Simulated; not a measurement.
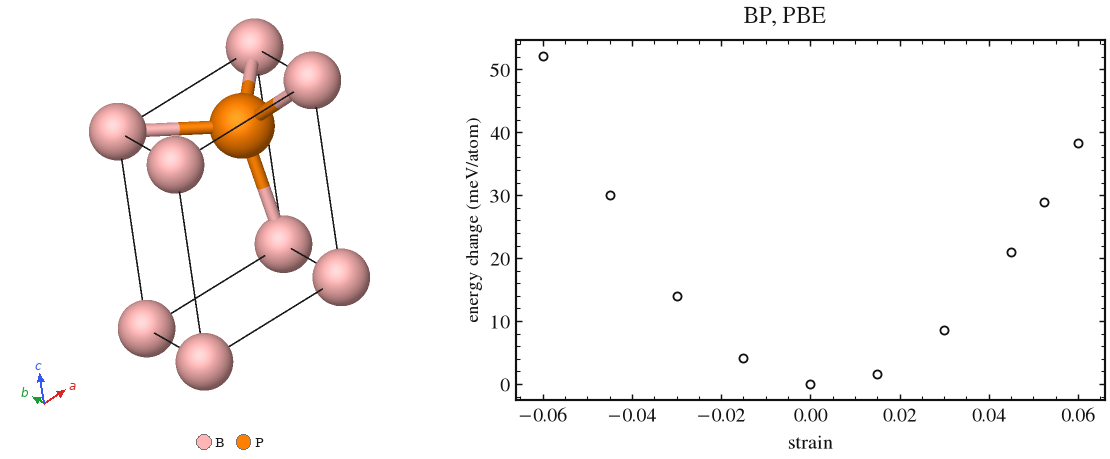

Plotted: energy change against strain for BP, space group F-43m (No. 216). The cell is drawn beside the plot.

Structure:
```xyz
2
Lattice="0.0000 2.2690 2.2690 2.2690 0.0000 2.2690 2.2690 2.2690 0.0000" Properties=species:S:1:pos:R:3 pbc="T T T"
B     0.0000    0.0000    0.0000
P     3.4035    3.4035    3.4035
```

How it was computed, with an electronic-structure code: homogeneous strain of a crystal along one Voigt pattern with engineering shear, fractional coordinates fixed, by plane-wave density functional theory with PAW datasets, free energies less that of the undisturbed cell, pressure positive in compression; scalar-relativistic. Level: PBE, no spin polarisation.

- wave cutoff: 420 eV
- k mesh: 10×10×10
- occupations: Gaussian
- smearing width: 0.05 eV
- k shift: (0, 0, 0) (mesh steps)
- start: as given
- strain pattern: (0, 1, 0, 0, 0, 0) (xx yy zz yz xz xy with engineering shear)

From this curve and the settings, what does the calculation give for the tensile stress summed over the strain pattern, pressure and gap on the k mesh at the same points?

The tensile stress summed over the strain pattern rises from −23.1 GPa at strain −0.0600 to 18.2 GPa at 0.0600, and changes sign near 0.003. The pressure falls from 12.6 GPa at strain −0.0600 to −7.6 GPa at 0.0600, and changes sign near 0.007. The gap on the k mesh stays open and runs from 0.223 eV at strain −0.0600 to 0.892 eV at 0.0600, with its largest value, 1.243 eV, at 0.0000.

| strain | tensile stress summed over the strain pattern (GPa) | pressure (GPa) | gap on the k mesh (eV) |
| --- | --- | --- | --- |
| −0.0600 | −23.1 | 12.6 | 0.223 |
| −0.0450 | −17.4 | 9.4 | 0.485 |
| −0.0300 | −11.8 | 6.5 | 0.742 |
| −0.0150 | −6.4 | 3.7 | 0.995 |
| 0.0000 | −1.1 | 1.1 | 1.243 |
| 0.0150 | 4.0 | −1.3 | 1.152 |
| 0.0300 | 8.9 | −3.5 | 1.063 |
| 0.0450 | 13.6 | −5.6 | 0.977 |
| 0.0525 | 15.9 | −6.6 | 0.934 |
| 0.0600 | 18.2 | −7.6 | 0.892 |

Limits of the calculation: reference crystal is not relaxed.

Run times: 10 of the runs behind this (PBE single point; inputs of 2 atoms) took 1.5 to 3.5 s of wall time each (median 2.7 s), on one thread of Arm Neoverse V1 or Arm Neoverse V2. Launch command: `dft run input.yaml --threads 1 --pin off --max-ram 2560MiB --backend cpu --events-out ev --progress --plain --runs-dir out`. The hosts were shared with other jobs. The program was a development build.
